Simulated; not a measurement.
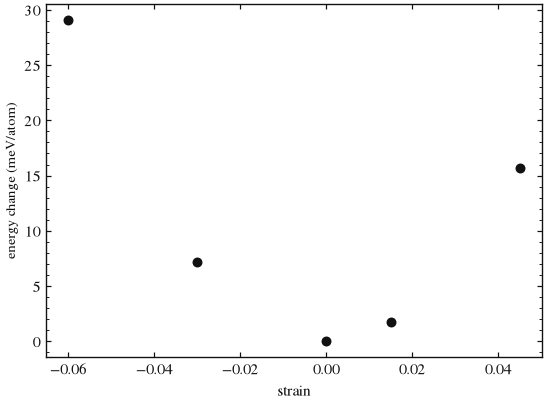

Caption: Energy change against strain for Ta₂N, space group P-31m (No. 162).

The energy rises on both sides of the starting structure, which is therefore the lowest of these points. The energy change is 29.07 meV/atom at strain −0.060 and 15.70 meV/atom at 0.045; the lowest computed point is at strain 0.000 (0.00 meV/atom), and no other minimum shows.

Calculation: homogeneous strain of a crystal along one Voigt pattern with engineering shear, fractional coordinates fixed, by plane-wave density functional theory with PAW datasets, free energies less that of the undisturbed cell; scalar-relativistic. Level: r2SCAN, no spin polarisation.

```
       setting                                                          value
   wave cutoff                                                         500 eV
        k mesh                                                        12×12×8
   occupations                                                       Gaussian
smearing width                                                        0.15 eV
       k shift                                         (0, 0, 0) (mesh steps)
         start                                                        relaxed
strain pattern  (0, 0, 0, 0, 1, 0) (xx yy zz yz xz xy with engineering shear)
```

The given structure:
```yaml
crystal:
  lattice:
    - [5.29092, 0.00000, 0.00000]
    - [-2.64546, 4.58207, 0.00000]
    - [0.00000, 0.00000, 4.93032]
  atoms:
    - { symbol: Ta, position: [0.66675, 0.66675, 0.75334] }
    - { symbol: Ta, position: [0.00000, 0.33325, 0.75334] }
    - { symbol: Ta, position: [0.33325, 0.00000, 0.75334] }
    - { symbol: Ta, position: [0.33325, 0.33325, 0.24666] }
    - { symbol: Ta, position: [0.00000, 0.66675, 0.24666] }
    - { symbol: Ta, position: [0.66675, 0.00000, 0.24666] }
    - { symbol: N, position: [0.66667, 0.33333, 0.50000] }
    - { symbol: N, position: [0.33333, 0.66667, 0.50000] }
    - { symbol: N, position: [0.00000, 0.00000, 0.00000] }
```

Note: no spin polarisation, a magnetic state may lie lower.

Cost: 5 of the runs behind this (r2SCAN single point; inputs of 9 atoms) took 99 s to 3.9 min of wall time each (median 3.7 min), on 2 threads of Intel Xeon at 2.5 GHz (Skylake/Cascade Lake). Launch command: `dft run input.yaml --threads 2 --pin off --max-ram 5120MiB --backend cpu --events-out ev --progress --plain --runs-dir out`. The hosts were shared, so the times are rough. The program was a development build.
